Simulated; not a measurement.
Geometry optimisation.

```
crystal:
  lattice:
    - [0.0, 2.3407860734, 2.3407860734]
    - [2.3407860734, 0.0, 2.3407860734]
    - [2.3407860734, 2.3407860734, 0.0]
  atoms:
    - { symbol: Nb, position: [0.0, 0.0, 0.0] }
    - { symbol: H, position: [0.25, 0.25, 0.25] }
    - { symbol: H, position: [0.75, 0.75, 0.75] }
kpoints:
  mp_grid: { grid: [12, 12, 12] }
scf:
  occupations: { method: fermi_dirac, width: 0.05 }
  algorithm: density_mixing
hamiltonian:
  xc: pbe
  pseudopotentials: { kind: paw }
output:
  forces: true
  stress: true
  efg: { contact_densities: true }
relax:
  f_tol: 0.005
  max_steps: 80
  cell: {}
```

Command:
```bash
dft run input.yaml --threads 1 --pin off --max-ram 3072MiB --backend cpu --events-out ev --progress --plain --runs-dir out
```

Q: How does the optimisation go?

A: The optimisation met its thresholds at geometry 5, counting the start as the first. The energy fell by about 27 meV/atom from the first step to the last. All forces vanish by symmetry, so only the cell moves. The volume shrinks from 8.55 to 7.90 Å³ per atom (−7.6 %), overshooting to 7.36 at step 2, as the pressure goes from −12 GPa to about 0 GPa.

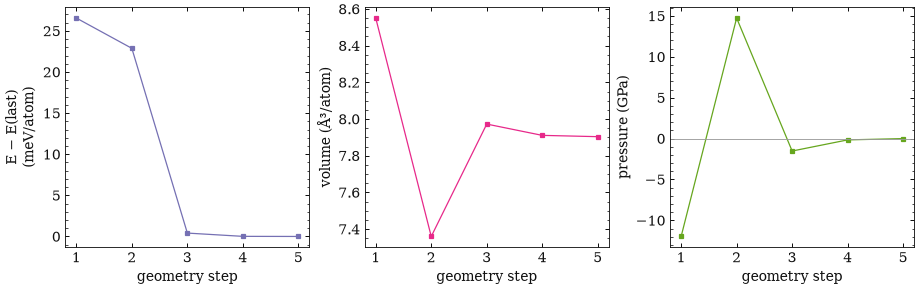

History of the run, step by step. Atoms and cell relax. A closing SCF on a freshly chosen basis isn't drawn.

Timing: the run behind this (3 atoms in its input) took 6.6 s (wall time) on one thread of Arm Neoverse V2, with a peak memory of 0.33 GiB. The host was shared, so the time is rough. The program was a development build.
